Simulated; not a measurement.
Given this structure:

```
Cd S
1.0
     4.07298    0.00000    0.00000
     0.00000    4.15650    0.00000
     0.00000    0.00000    5.87818
Cd S
2 2
Cartesian
  0.0000 0.0000 5.8782
  2.0365 2.0783 2.9391
  0.0000 2.0783 1.4695
  2.0365 0.0000 4.4086
```

Say what kind of structure these coordinates give.

Answer. Its composition is CdS. The lattice is body-centred orthorhombic and the space group Imm2 (No. 44). It has 4 atoms to the cell (2 Cd, 2 S). The polyhedra are CdS4 tetrahedra; they share corners. The neighbours of Cd are four S in a tetrahedral arrangement at 2.51 to 2.55 Å. About every S there are four Cd in a tetrahedral arrangement at 2.51 to 2.55 Å. The bonds build a three-dimensional framework.

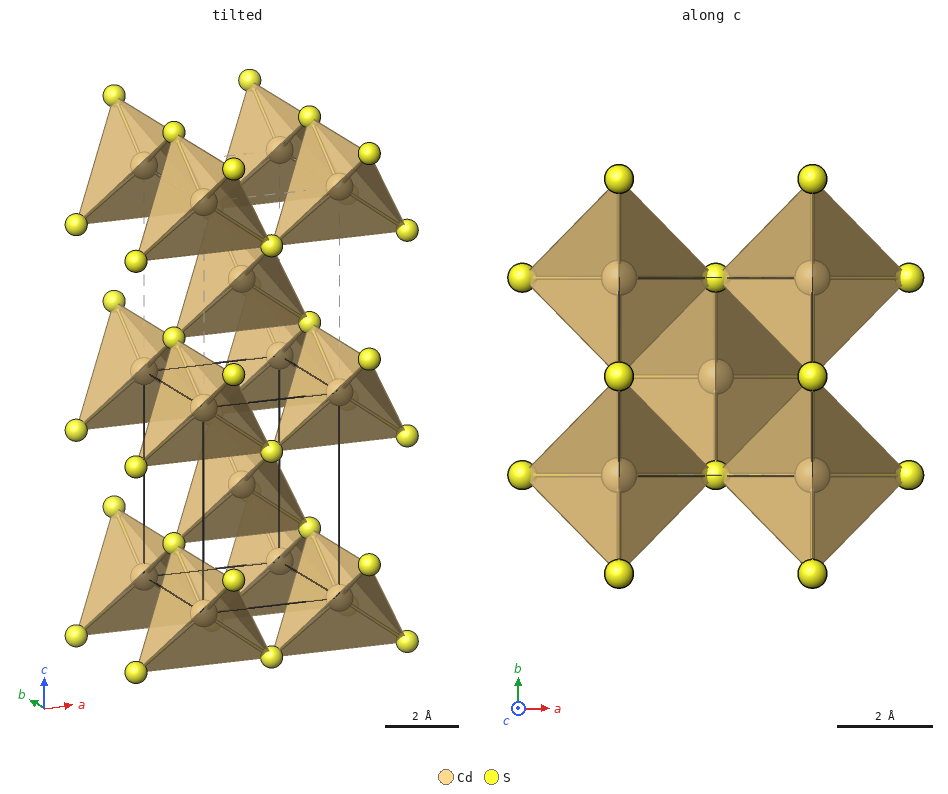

We look at a polyhedral model of the crystal slightly off an axis and along the c axis. The conventional unit cell (solid box) is repeated to 1×1×2 cells. Some neighbours outside the box are added. Colours: cadmium orange, sulfur yellow.

Provenance: a structure based on an entry of the Crystallography Open Database. The cell was then strained or its atoms displaced on purpose. It was set up as input for a calculation with the program.

Run time: the PBEsol cell relaxation behind this (2 atoms in its input) lasted 0.02 s of wall time on 2 threads (processor not recorded). Launch command: `dft run input.yaml --threads 2 --pin off --max-ram 6144MiB --backend cpu --events-out ev --progress --plain --runs-dir out`. The program was a development build.
